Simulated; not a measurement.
System: zincblende InP, space group F-43m (No. 216), 2 atoms in the primitive cell.

```
In P
1.0
     0.00000    2.93050    2.93050
     2.93050    0.00000    2.93050
     2.93050    2.93050    0.00000
In P
1 1
Direct
  0.00000 0.00000 0.00000
  0.75000 0.75000 0.75000
```

LDA, built-in PAW, spin-orbit coupling, no magnetisation, 6×6×6 k mesh, 420 eV cutoff, Fermi-Dirac smearing of 0.05 eV.

Predict the main features of the band structure. The path is Γ–X–W–K–Γ–L–U–W–L–K|U–X.

The bands leave a gap. The gap along this path is 0.45 eV and direct: both edges lie at Γ. The valence-band top at Γ is fourfold; a twofold level follows 0.11 eV lower. The direct gaps are 4.17 eV at K, 3.91 eV at X and 0.45 eV at Γ.

The PAW data sets were made with another functional. LDA, GGA and most meta-GGA functionals understate gaps.

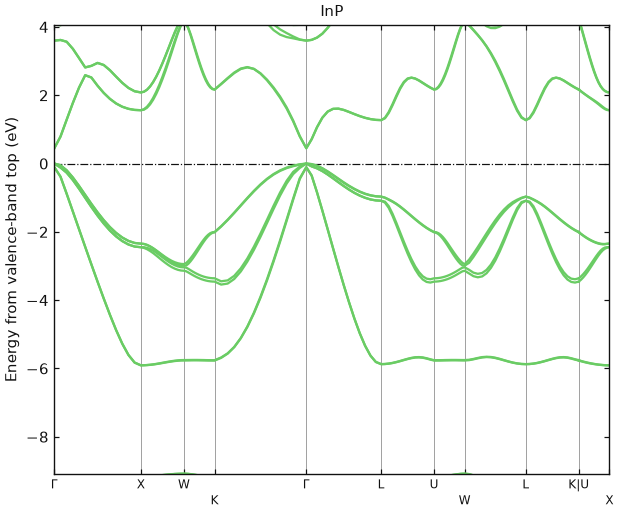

Band structure. Energies are counted from the top of the valence band.

The LDA band structure with spin-orbit coupling behind this (2 atoms in its input) took 15 s on 2 threads of Arm Neoverse V1, with a peak memory of 0.46 GiB. The host was shared with other jobs. The program was a development build.
